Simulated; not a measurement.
**Two runs on TiSi2**

System: TiSi2 (Immm, 3 atoms in the cell).
Method of run A: Kohn-Sham DFT of a periodic cell, PBE with D3(BJ), built-in PAW, no spin polarisation.

The structure derives from a Materials Project entry. Text and figures count atoms from 1; the logs count them from 0 in places.

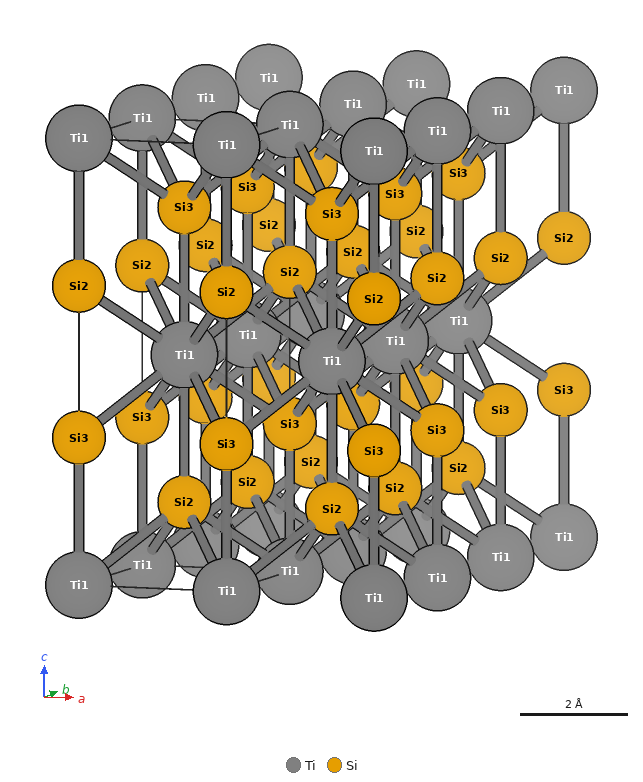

The starting structure (ball-and-stick view of the cell 2 times as large as that of the calculation, set on its symmetry axes, repeated 2 × 3 × 1, seen slightly off an axis; atoms are numbered from 1 in the order of the input). An atom can appear more than once, as a periodic image.

**Input, run A**
```yaml
crystal:
  lattice:
    - [-1.472872, 1.71213, 4.212083]
    - [1.472872, -1.71213, 4.212083]
    - [1.472872, 1.71213, -4.212083]
  atoms:
    - { symbol: Ti, position: [0.0, 0.0, 0.0] }
    - { symbol: Si, position: [0.670078, 0.670078, 0.0] }
    - { symbol: Si, position: [0.329922, 0.329922, 0.0] }
hamiltonian:
  xc: pbe
  pseudopotentials: { kind: paw }
  dispersion: d3bj
kpoints:
  mp_grid: { grid: [12, 12, 12] }
scf:
  occupations: { method: fermi_dirac, width: 0.05 }
output:
  forces: true
  stress: true
  eigenvalues: true
relax:
  f_tol: 0.01
  max_steps: 40
  cell: { stress_tol: 0.05 }
```

Command:
```bash
dft run input.yaml --threads 2 --pin off --max-ram 5632MiB --backend cpu --events-out ev --progress --plain --runs-dir out
```

Hardware: 2 threads of AMD EPYC (Zen 5), 16 GiB of memory available, shared host.

**Output, shortened to warnings, some set-up lines, iterations and results (run A)**
```
Basis set: ecut = 420 eV, 839 PW (Γ), FFT grids on a1+a3, a2+a3, a3, exchange–correlation on 48×40×64 points (8 copies of the dense FFT grid, shifted against one another)
Symmetry: 8 space group operations
k-points: 280 of 1728
Initial density: superposition of atomic densities (neutral atoms: chi_scale 0, normalization atom), corrected by the library's trained network
[...]
SCF iter   1: F=—  HF=-3774.063553 eV  |F-HF|=—  |Δ(HF+E_count)|=         —  Δρ=4.46e-3  dr2=9.44e-3  ethr=1.77e-3  ⟨swp⟩=5.1  Hψ=21892  notcnv=0
SCF iter   2: F=—  HF=-3774.062433 eV  |F-HF|=—  |Δ(HF+E_count)|=   1.12e-3  Δρ=2.59e-3  dr2=2.62e-3  ethr=4.72e-5  ⟨swp⟩=1.1  Hψ=6177  notcnv=0
SCF iter   3: F=—  HF=-3774.062248 eV  |F-HF|=—  |Δ(HF+E_count)|=   1.85e-4  Δρ=1.37e-3  dr2=1.20e-3  ethr=1.31e-5  ⟨swp⟩=2.2  Hψ=7252  notcnv=0
SCF iter   4: F=—  HF=-3774.062045 eV  |F-HF|=—  |Δ(HF+E_count)|=   2.03e-4  Δρ=2.30e-4  dr2=1.36e-5  ethr=6.00e-6  ⟨swp⟩=2.1  Hψ=4799  notcnv=0
SCF iter   5: F=—  HF=-3774.062016 eV  |F-HF|=—  |Δ(HF+E_count)|=   2.85e-5  Δρ=3.86e-5  dr2=3.47e-7  ethr=6.79e-8  ⟨swp⟩=2.5  Hψ=6366  notcnv=0
[... 26 lines ...]
SCF iter   3: F=—  HF=-3774.096592 eV  |F-HF|=—  |Δ(HF+E_count)|=   5.09e-8  Δρ=9.72e-6  dr2=6.18e-9  ethr=2.11e-10  ⟨swp⟩=1.9  Hψ=4391  notcnv=0
SCF iter   4: F=—  HF=-3774.096592 eV  |F-HF|=—  |Δ(HF+E_count)|=   1.38e-8  Δρ=8.69e-7  dr2=3.58e-10  ethr=3.09e-11  ⟨swp⟩=2.1  Hψ=6408  notcnv=0
SCF iter   5: F=-3774.096592 eV  HF=-3774.096592 eV  |F-HF|=7.28e-12  |Δ(HF+E_count)|=  2.96e-11  Δρ=1.44e-7  dr2=1.17e-11  ethr=1.00e-12  ⟨swp⟩=3.8  Hψ=16518  notcnv=0
SCF 5 converged in 5 iterations: F = -3774.096592 eV  dr2 = 1.17e-11
relax step   5: F+E_penalty+E_count = -3774.09659194 eV  Δ(F+E_penalty+E_count) = +2.923e-4 eV  max|allowed force component| = 2.890e-4 eV/Å  Δτ_max = 0.0000 Å  P = -0.005 …
basis re-selected at this cell: Δ(F+E_penalty+E_count) = +2.923e-4 eV, ΔP = -0.005 GPa vs the last step (what re-selecting the basis moved, of the pressure what is left beyond the Pulay correction that the steps carried, after the strain that the cell walked since its last selection, with what the …
SCF converged after 5 iterations
Free energy (F): -3774.096592 eV
Harris-Foulkes:  -3774.096592 eV  (|F-HF|=7.28e-12)
Internal energy: -3774.086001 eV  (E = F + TS)
E sigma→0 (E₀):  -3774.091296 eV
Entropy (-TS):   -0.010591 eV (-3.530 meV/atom)
Fermi energy:    13.054981 eV
--- Per-component energies (eV) ---
  E_band       = -96.821048
  E_kinetic    = 361.939740
  E_local      = -1001.976504  (includes V_loc(G=0)·N_el)
  E_nonlocal   = 58.427382
  E_hartree    = 441.294942
  E_xc         = -212.529469
  E_vxc        = -221.795014  (∫ρ·V_xc dr)
  E_paw        = -2073.077034  (= ΣΔE_a)
  E_vpaw       = -176.006777  (= ΣTr[D̂ρ^β])
  E_aug_tail   = 0.000133  (compensation charges beyond the density's cutoff)
  E_ewald      = -1346.499689
  E_disp       = -1.665502  (pairwise vdW)
  E_smearing   = -0.010591  (= −TS)
  E_closure    = 0.000000  (closes the sum)
  Σ components = -3774.096592   (vs F -3774.096592, Δ=0.00e0)
--- Forces (eV/Å), atoms counted from 1 ---
  atom   1  Ti     0.00000000     0.00000000     0.00000000
  atom   2  Si     0.00000000     0.00000000    -0.00028898
  atom   3  Si     0.00000000     0.00000000     0.00028898
  max |Σ_I F_I| component: 5.42e-20 eV/Å
--- Stress (GPa, compression-positive) ---
       -0.036471       0.000000       0.000000
        0.000000       0.020978       0.000000
        0.000000       0.000000       0.000523
  P = ⅓ Tr σ = -0.0050 GPa (-0.050 kbar)
--- Relaxed structure (4 steps of the walk, 4 accepted, 1 SCFs on fresh bases) ---
  F+E_penalty+E_count = -3774.09659194 eV   max|allowed force component| = 2.890e-4 eV/Å   (the final SCF, on the basis selected at the relaxed cell)
  cell:  # Å, volume = 40.7103 Å³
    - [-1.4532608746551507, 1.6889673538810177, 4.146479150378857]
    - [1.4532608746551507, -1.6889673538810177, 4.146479150378857]
    - [1.4532608746551507, 1.6889673538810177, -4.146479150378857]
  atoms:
    - { symbol: Ti, position: [6.864076024367705e-20, 6.864076024367732e-20, 2.787698728153021e-34] }
[...]
```

Run B used a changed input.

**The two runs side by side**

```csv
quantity,run A,run B
outcome,converged,converged
free energy per atom (eV),−1258.0322,−1257.4898
"energy per atom, smearing taken to zero (eV)",−1258.0304,−1257.4879
gap on the mesh (eV),0.00,0.00
pressure (GPa),0.00,0.01
volume per atom (Å³),13.57,14.20
largest force (eV/Å),0.000,0.008
SCF iterations,26,21
irreducible k-points,280,280
wall time (shared host),7.6 s,6 s
```

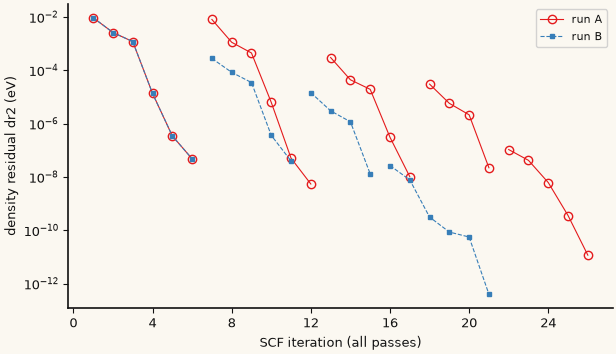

Convergence of the two runs: density residual dr2 against the SCF iteration. A break in a curve parts two SCF passes. Run A takes 26 iterations in all, and run B takes 21.

Which change of the input explains these differences?

The change (lines with − go, lines with + come):
```diff
-  dispersion: d3bj
```

The total energies belong to different models, so their difference says nothing on which is more stable or more accurate. The volume per atom goes from 13.57 to 14.20 Å³. The SCF takes 21 iterations over all geometry steps against 26.

**Output, shortened to warnings, some set-up lines, iterations and results (run B)**
```
Basis set: ecut = 420 eV, 839 PW (Γ), FFT grids on a1+a3, a2+a3, a3, exchange–correlation on 48×40×64 points (8 copies of the dense FFT grid, shifted against one another)
Symmetry: 8 space group operations
k-points: 280 of 1728
Initial density: superposition of atomic densities (neutral atoms: chi_scale 0, normalization atom), corrected by the library's trained network
[...]
SCF iter   1: F=—  HF=-3772.470285 eV  |F-HF|=—  |Δ(HF+E_count)|=         —  Δρ=4.46e-3  dr2=9.44e-3  ethr=1.77e-3  ⟨swp⟩=5.1  Hψ=21892  notcnv=0
SCF iter   2: F=—  HF=-3772.469165 eV  |F-HF|=—  |Δ(HF+E_count)|=   1.12e-3  Δρ=2.59e-3  dr2=2.62e-3  ethr=4.72e-5  ⟨swp⟩=1.1  Hψ=6177  notcnv=0
SCF iter   3: F=—  HF=-3772.468980 eV  |F-HF|=—  |Δ(HF+E_count)|=   1.85e-4  Δρ=1.37e-3  dr2=1.20e-3  ethr=1.31e-5  ⟨swp⟩=2.2  Hψ=7252  notcnv=0
SCF iter   4: F=—  HF=-3772.468777 eV  |F-HF|=—  |Δ(HF+E_count)|=   2.03e-4  Δρ=2.30e-4  dr2=1.36e-5  ethr=6.00e-6  ⟨swp⟩=2.1  Hψ=4799  notcnv=0
SCF iter   5: F=—  HF=-3772.468748 eV  |F-HF|=—  |Δ(HF+E_count)|=   2.85e-5  Δρ=3.86e-5  dr2=3.47e-7  ethr=6.79e-8  ⟨swp⟩=2.5  Hψ=6366  notcnv=0
[... 19 lines ...]
SCF iter   4: F=—  HF=-3772.469385 eV  |F-HF|=—  |Δ(HF+E_count)|=  1.00e-10  Δρ=6.14e-7  dr2=8.62e-11  ethr=1.57e-12  ⟨swp⟩=2.8  Hψ=6414  notcnv=0
SCF iter   5: F=—  HF=-3772.469385 eV  |F-HF|=—  |Δ(HF+E_count)|=  1.84e-10  Δρ=3.19e-7  dr2=5.61e-11  ethr=1.00e-12  ⟨swp⟩=5.0  Hψ=15158  notcnv=0
SCF iter   6: F=-3772.469385 eV  HF=-3772.469385 eV  |F-HF|=4.55e-13  |Δ(HF+E_count)|=  7.73e-12  Δρ=3.94e-8  dr2=4.01e-13  ethr=1.00e-12  ⟨swp⟩=4.0  Hψ=15853  notcnv=0
SCF 4 converged in 6 iterations: F = -3772.469385 eV  dr2 = 4.01e-13
relax step   4: F+E_penalty+E_count = -3772.46938452 eV  Δ(F+E_penalty+E_count) = -1.431e-5 eV  max|allowed force component| = 7.606e-3 eV/Å  Δτ_max = 0.0000 Å  P = +0.006 …
basis re-selected at this cell: Δ(F+E_penalty+E_count) = -1.431e-5 eV, ΔP = +0.000 GPa vs the last step (what re-selecting the basis moved, of the pressure what is left beyond the Pulay correction that the steps carried, after the strain that the cell walked since its last selection, with what the …
SCF converged after 6 iterations
Free energy (F): -3772.469385 eV
Harris-Foulkes:  -3772.469385 eV  (|F-HF|=4.55e-13)
Internal energy: -3772.458096 eV  (E = F + TS)
E sigma→0 (E₀):  -3772.463740 eV
Entropy (-TS):   -0.011288 eV (-3.763 meV/atom)
Fermi energy:    12.376112 eV
--- Per-component energies (eV) ---
  E_band       = -110.163111
  E_kinetic    = 358.489121
  E_local      = -1025.960597  (includes V_loc(G=0)·N_el)
  E_nonlocal   = 58.045376
  E_hartree    = 447.446299
  E_xc         = -211.253108
  E_vxc        = -220.090792  (∫ρ·V_xc dr)
  E_paw        = -2072.707923  (= ΣΔE_a)
  E_vpaw       = -175.538982  (= ΣTr[D̂ρ^β])
  E_aug_tail   = 0.000140  (compensation charges beyond the density's cutoff)
  E_ewald      = -1326.517404
  E_smearing   = -0.011288  (= −TS)
  E_closure    = 0.000000  (closes the sum)
  Σ components = -3772.469385   (vs F -3772.469385, Δ=0.00e0)
--- Forces (eV/Å), atoms counted from 1 ---
  atom   1  Ti    -0.00000000     0.00000000     0.00000000
  atom   2  Si    -0.00000000     0.00000000    -0.00760578
  atom   3  Si     0.00000000     0.00000000     0.00760578
  max |Σ_I F_I| component: 1.81e-29 eV/Å
--- Stress (GPa, compression-positive) ---
       -0.009046      -0.000000       0.000000
       -0.000000       0.011929      -0.000000
        0.000000      -0.000000       0.014988
  P = ⅓ Tr σ = 0.0060 GPa (0.060 kbar)
--- Relaxed structure (3 steps of the walk, 3 accepted, 1 SCFs on fresh bases) ---
  F+E_penalty+E_count = -3772.46938452 eV   max|allowed force component| = 7.606e-3 eV/Å   (the final SCF, on the basis selected at the relaxed cell)
  cell:  # Å, volume = 42.5867 Å³
    - [-1.4798991212718078, 1.7118540609251416, 4.202572297925131]
    - [1.4798991212718078, -1.7118540609251416, 4.202572297925131]
    - [1.4798991212718078, 1.7118540609251416, -4.202572297925131]
  atoms:
    - { symbol: Ti, position: [-4.290047515229815e-21, -4.290047515229681e-21, 1.3395255788827049e-34] }
[...]
```
